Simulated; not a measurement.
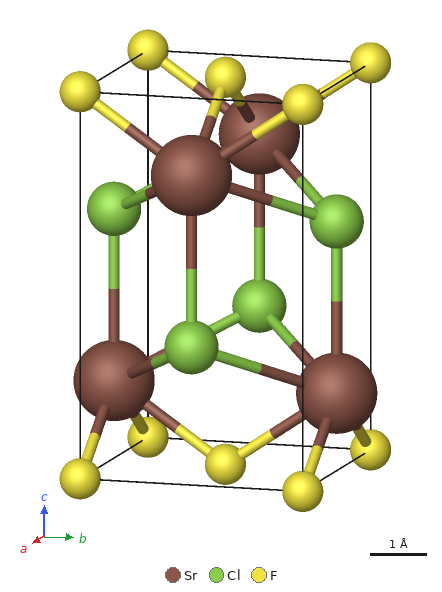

An orthographic ball-and-stick view of the structure, slightly off an axis. The wireframe shows the conventional unit cell. Cell: a = 4.17 Å, b = 4.17 Å, c = 7.05 Å, α = 90.00°, β = 90.00°, γ = 90.00°.

Provenance: a structure as deposited in the Crystallography Open Database. Earlier steps of the study may have refined or changed the cell and positions. The program was used for an electronic-structure calculation on it.

Question: In words:

Answer: Chemical formula SrClF. It belongs to space group P4/nmm (No. 129) and has a primitive tetragonal lattice. This arrangement goes by the name PbFCl type. The cell comprises 2 formula units: 2 Sr, 2 Cl, 2 F. The neighbours of Sr are five Cl and four F (about 3.1 Å to Cl, 2.5 Å to F). Cl is linked to five Sr at about 3.1 Å. The F atoms are each bonded to four Sr in a tetrahedral arrangement at about 2.5 Å. The bonds build a three-dimensional framework.

Results below were computed with DFT PBEsol, scalar-relativistic, plane waves, PAW; the settings were plane waves up to 420 eV, a 6×6×4 k-point grid, Gaussian smearing of 0.02 eV, no spin polarisation.

Question: Is the electronic structure metallic or gapped?

Answer: An insulator at this level, with a gap of 5.76 eV, direct.

Question: What net charge does each kind of atom have (Bader)?

Answer: Sr +1.65 e; Cl -0.80 e; F -0.84 e.

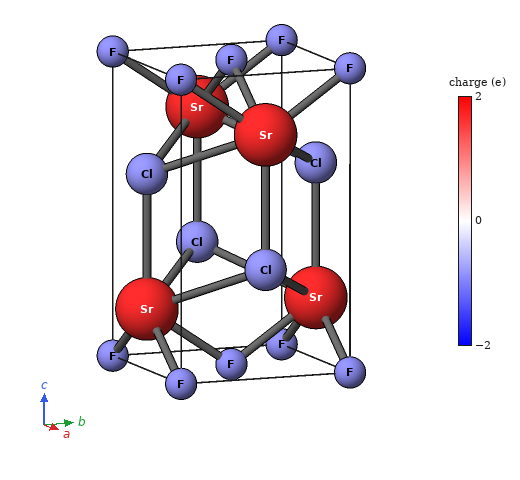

The atoms coloured by those charges. The run's cell of 6 atoms is drawn.

Question: Is the structure in equilibrium?

Answer: No. The largest force is 0.14 eV/Å, on Sr. The pressure is -3.0 GPa, so the cell would contract.

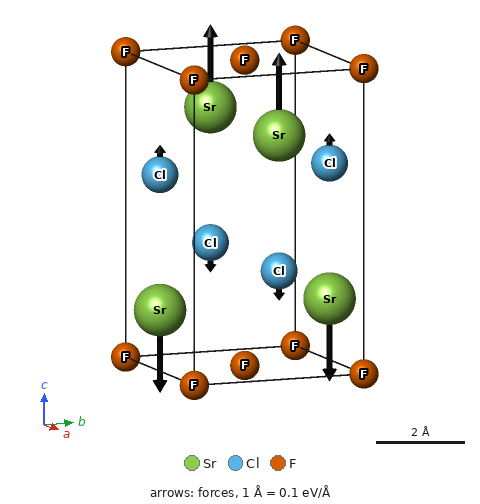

The forces as arrows. The run's cell of 6 atoms is drawn.

The PBEsol single point behind this (6 atoms in its input) needed 47 s on one thread of Intel Xeon 6975P-C (Granite Rapids). Launch command: `dft run input.yaml --threads 1 --pin off --max-ram 2560MiB --backend cpu --events-out ev --progress --plain --runs-dir out`. The host was shared with other jobs. The program was a development build.
